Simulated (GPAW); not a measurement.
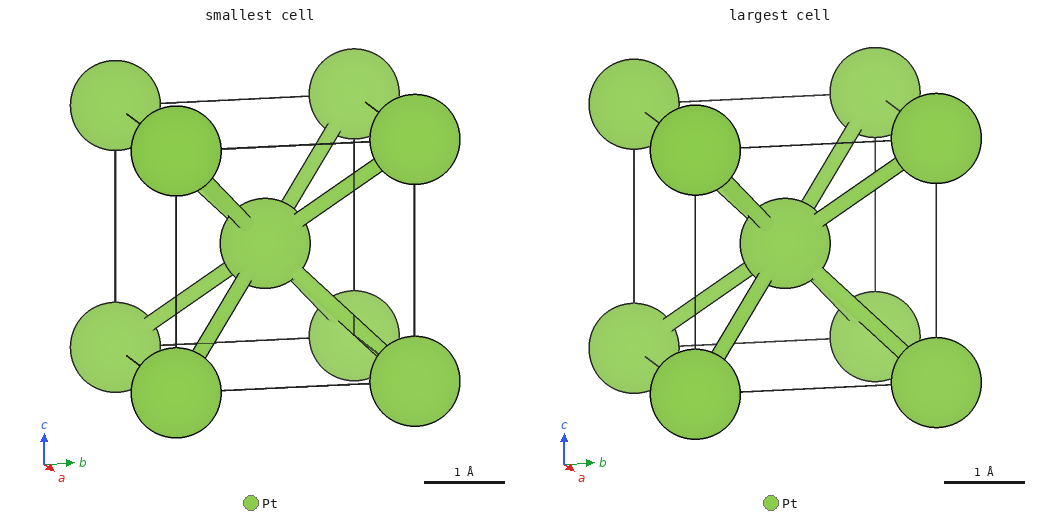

Pt, body-centred cubic (W type), space group Im-3m (No. 229), relaxed (cell and atoms, zero pressure) with five choices of dispersion term on top of PBEsol; the smallest and the largest of the relaxed conventional cells are drawn to one scale (sticks follow a distance rule). The start was a structure listed in the Materials Project. This isn't the form of Pt at room conditions, which is fcc.

Alike in all runs: GPAW 26.7.0; functional PBEsol; potentials PAW data sets generated in the run's folder for this functional; cutoff 600 eV; k mesh 12 × 12 × 12 on the run's cell of 1 atom; occupations fermi-dirac, width 0.05 eV; no spin polarisation; no spin-orbit coupling. All runs are metallic.

| level | volume (Å³/atom) | a (Å) |
| --- | --- | --- |
| D3 | ? | ? |
| D4 | 14.94 | 3.103 |
| D3(BJ) | 14.75 | 3.090 |
| none | 15.17 | 3.119 |
| D3(BJ)-ATM | 14.87 | 3.098 |

> Fill in the row of D3.

Volume 14.77 Å³/atom; a 3.092 Å. That is between D3(BJ) and D3(BJ)-ATM in volume.

> Order the levels by the relaxed volume, smallest first.

D3(BJ) (14.75 Å³/atom), D3 (14.77 Å³/atom), D3(BJ)-ATM (14.87 Å³/atom), D4 (14.94 Å³/atom), none (15.17 Å³/atom). Rows within a few tenths of a per cent can't be told apart.

Caveat: the grids may change between steps; pairwise dispersion terms can overbind metals strongly; spin-orbit coupling is left out, which matters for Pt, if less for volumes and forces than for levels.

Run times: 5 timed runs behind this took 11 to 15 s of wall time each (median 14 s), on one thread of AMD EPYC 9R45 (Zen 5). Among them: PBEsol+D3 cell relaxation, 11 s; PBEsol+D3(BJ) cell relaxation, 14 s; PBEsol+D4 cell relaxation, 15 s; PBEsol cell relaxation, 15 s. The times give a sense of scale, and aren't a controlled comparison. The hosts were shared with other jobs, which can slow a run.
